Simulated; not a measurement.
Take the following structure.

```xyz
12
Lattice="5.4784 0.0000 0.0000 0.0000 5.5607 0.0000 0.0000 0.0000 7.5089" Properties=species:S:1:pos:R:3 pbc="T T T"
Pd    2.7392    0.0000    3.7544
Pd    0.0000    2.7803    3.7544
Pd    2.7392    2.7803    0.0000
Pd    0.0000    0.0000    0.0000
S     3.3139    0.6135    0.6210
S     0.5747    2.1669    6.8879
S     2.1645    3.3938    3.1334
S     4.9038    4.9472    4.3754
S     0.5747    0.6135    3.1334
S     3.3139    2.1669    4.3754
S     4.9038    3.3938    0.6210
S     2.1645    4.9472    6.8879
```

> Before looking at a picture, describe the arrangement of atoms.

Chemical formula PdS2. Symmetry: Pbca (No. 61), primitive orthorhombic lattice. Content of the cell: 4 Pd, 8 S (Z = 4). The neighbours of Pd are four S in a square planar arrangement at 2.33 Å. Each S atom is coordinated by two Pd and one S in a trigonal pyramidal arrangement (2.33 Å to Pd, 2.09 Å to S). The contacts within bonding distance build PdS2 layers parallel to (001).

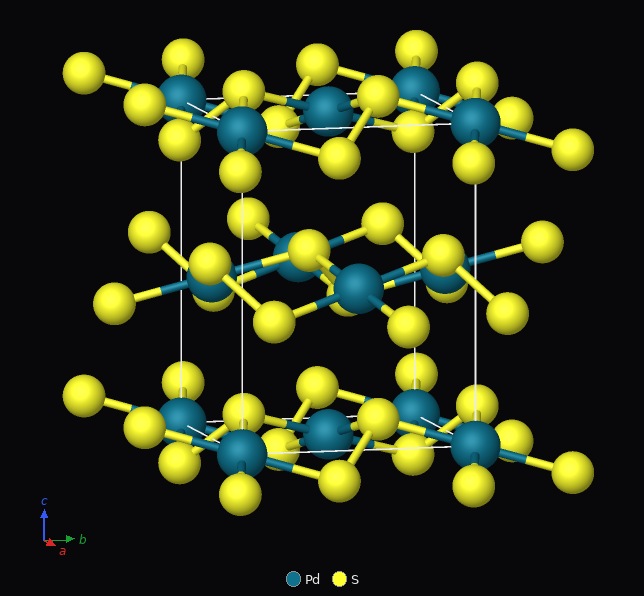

A ball-and-stick rendering, viewed slightly off an axis. The frame is the conventional unit cell; atoms at its boundary are shown with their periodic copies. Atoms of adjacent cells appear where they bond to atoms in the box. Colours: palladium blue, sulfur yellow.

The structure comes from a structure listed in the Materials Project. Earlier steps of the study may have refined or changed the cell and positions. It went into a calculation with the program.

Cost: the r2SCAN+rVV10 single point behind this (12 atoms in its input) took 66 s of wall time on one NVIDIA H100 GPU, with 2 threads of AMD EPYC 7R13 (Zen 3). The host was shared, and the program was a development build.
